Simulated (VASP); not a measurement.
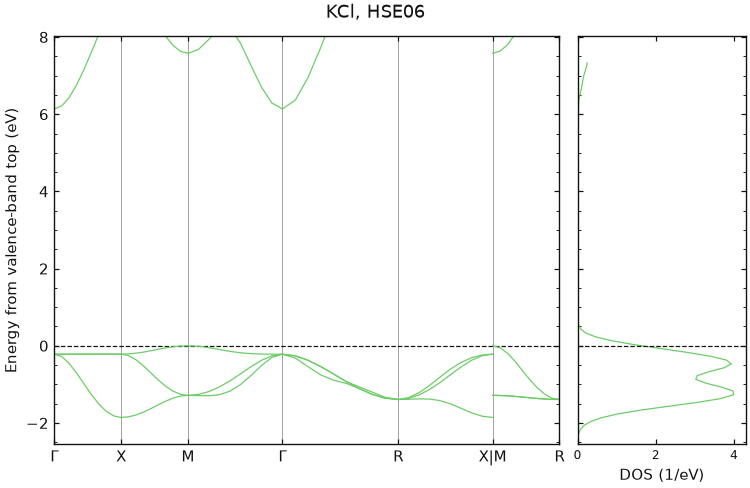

Band structure and density of states. Energies are counted from the top of the valence band. The DOS curve is built from the levels of the k mesh with Gaussians 0.55 eV wide, which also blur the band edges; ripples of that width can come from the mesh.

### Which Bravais lattice do the labels of the path belong to?

A simple cubic lattice: the path Γ–X–M–Γ–R–X|M–R runs through the special points of its Brillouin zone.

The VASP input:

POSCAR:
```
KCl
1.0
    3.8391960000      0.0000000000      0.0000000000
    0.0000000000      3.8391960000      0.0000000000
    0.0000000000      0.0000000000      3.8391960000
K Cl
1 1
Direct
    0.0000000000      0.0000000000      0.0000000000
    0.5000000000      0.5000000000      0.5000000000
```

INCAR.step1:
```
  ALGO = Normal
  EDIFF = 1E-5
  ENCUT = 520
  GGA = PE
  ISIF = 2
  ISMEAR = 0
  KPAR = 4
  LASPH = T
  LCHARG = F
  LREAL = F
  LWAVE = T
  NELM = 100
  PREC = Accurate
  SIGMA = 0.02
```

INCAR.step2:
```
  ALGO = Normal
  EDIFF = 1E-7
  ENCUT = 520
  GGA = PE
  HFSCREEN = 0.2
  ISIF = 2
  ISMEAR = 0
  ISTART = 1
  KPAR = 4
  LASPH = T
  LCHARG = F
  LHFCALC = T
  LREAL = F
  LWAVE = F
  NELM = 100
  PREC = Accurate
  PRECFOCK = Fast
  SIGMA = 0.02
```

KPOINTS:
```
k-points
0
Gamma
  6 6 6
```

KPOINTS_OPT:
```
path GXMGRX,MR
10
line-mode
reciprocal
 0.0000000000  0.0000000000  0.0000000000  G
 0.0000000000  0.5000000000  0.0000000000  X

 0.0000000000  0.5000000000  0.0000000000  X
 0.5000000000  0.5000000000  0.0000000000  M

 0.5000000000  0.5000000000  0.0000000000  M
 0.0000000000  0.0000000000  0.0000000000  G

 0.0000000000  0.0000000000  0.0000000000  G
 0.5000000000  0.5000000000  0.5000000000  R

 0.5000000000  0.5000000000  0.5000000000  R
 0.0000000000  0.5000000000  0.0000000000  X

 0.5000000000  0.5000000000  0.0000000000  M
 0.5000000000  0.5000000000  0.5000000000  R
```

System: CsCl-type KCl, space group Pm-3m, 2 atoms in the cell.

VASP; HSE06, VASP PAW PBE potentials, release 64 (K_sv, Cl), no spin polarisation, no spin-orbit coupling, 6×6×6 k mesh, 520 eV cutoff, Gaussian smearing of 0.02 eV.

### Is there a gap? Give its size, its kind and where the band edges lie.

The material is gapped. The gap along this path is 6.14 eV and indirect, from the valence-band top at M to the conduction-band bottom at Γ; the smallest direct gap is 6.36 eV, at Γ.

### What are the direct gaps at Γ and M?

The direct gaps are 6.36 eV at Γ and 7.58 eV at M.

### How many bands meet at the valence-band top?

The top valence level at M is a single band, not degenerate (spin aside).

The PAW data sets were made with another functional. The usual form of KCl is rocksalt.

The HSE06 band structure behind this (2 atoms in its input) took 6.3 min on 4 MPI ranks of AMD EPYC 9R45 (Zen 5). The command was `mpirun -np 4 vasp_std > vasp.out`. The host was shared with other jobs.
